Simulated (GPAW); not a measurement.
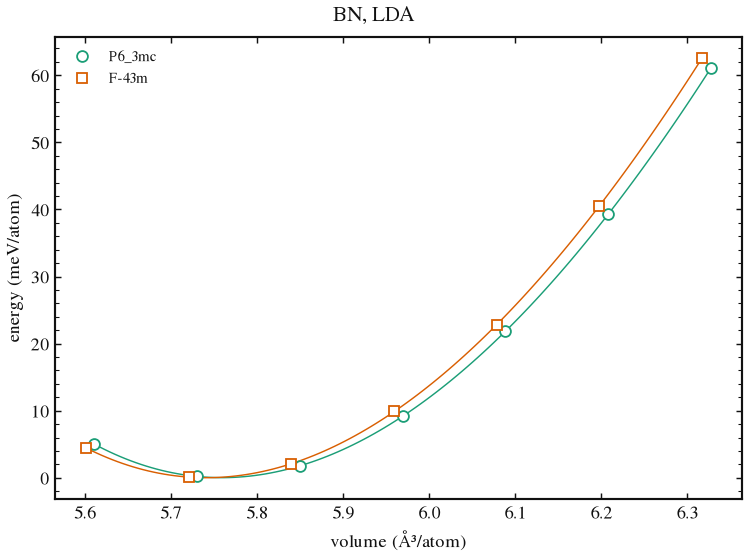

The plot gives the computed energy against volume, with one curve for each structure, for BN. Each energy curve has its own zero, so the curves don't rank the structures.

Calculation (GPAW 26.7.0): PAW DFT in plane waves, on a grid or in atomic orbitals, no spin polarisation; energies at scaled volumes of the given cell, shape and fractions fixed, counted from the fit's minimum, third-order Birch-Murnaghan fit. Level: LDA.

| setting | value |
| --- | --- |
| occupations | Fermi–Dirac |
| smearing width | 0.05 eV |
| potentials | GPAW PAW data sets (gpaw data 1.2.1) |
| wave cutoff | 800 eV |

Settings that differ: P6_3mc: k mesh 10×10×5; F-43m: k mesh 13×13×13.

The numbers behind the figure:

P6_3mc:
```json
{"volume (Å³/atom)": "5.6110", "energy (meV/atom)": "4.98"}
{"volume (Å³/atom)": "5.7303", "energy (meV/atom)": "0.20"}
{"volume (Å³/atom)": "5.8497", "energy (meV/atom)": "1.74"}
{"volume (Å³/atom)": "5.9691", "energy (meV/atom)": "9.16"}
{"volume (Å³/atom)": "6.0885", "energy (meV/atom)": "21.85"}
{"volume (Å³/atom)": "6.2079", "energy (meV/atom)": "39.28"}
{"volume (Å³/atom)": "6.3273", "energy (meV/atom)": "61.11"}
```

F-43m:
```json
{"volume (Å³/atom)": "5.6017", "energy (meV/atom)": "4.41"}
{"volume (Å³/atom)": "5.7209", "energy (meV/atom)": "0.11"}
{"volume (Å³/atom)": "5.8401", "energy (meV/atom)": "2.06"}
{"volume (Å³/atom)": "5.9593", "energy (meV/atom)": "9.89"}
{"volume (Å³/atom)": "6.0785", "energy (meV/atom)": "22.84"}
{"volume (Å³/atom)": "6.1977", "energy (meV/atom)": "40.52"}
{"volume (Å³/atom)": "6.3168", "energy (meV/atom)": "62.54"}
```

Note: the atomic fractions, and in a volume scan the shape, are frozen while scaling, which makes layered, chain and framework solids too stiff.

Of two timed runs behind this (LDA equation of state; inputs of 2 to 4 atoms), the shorter took 80 s of wall time and the longer 2.4 min, on one thread of Arm Neoverse V2. The hosts were shared with other jobs.
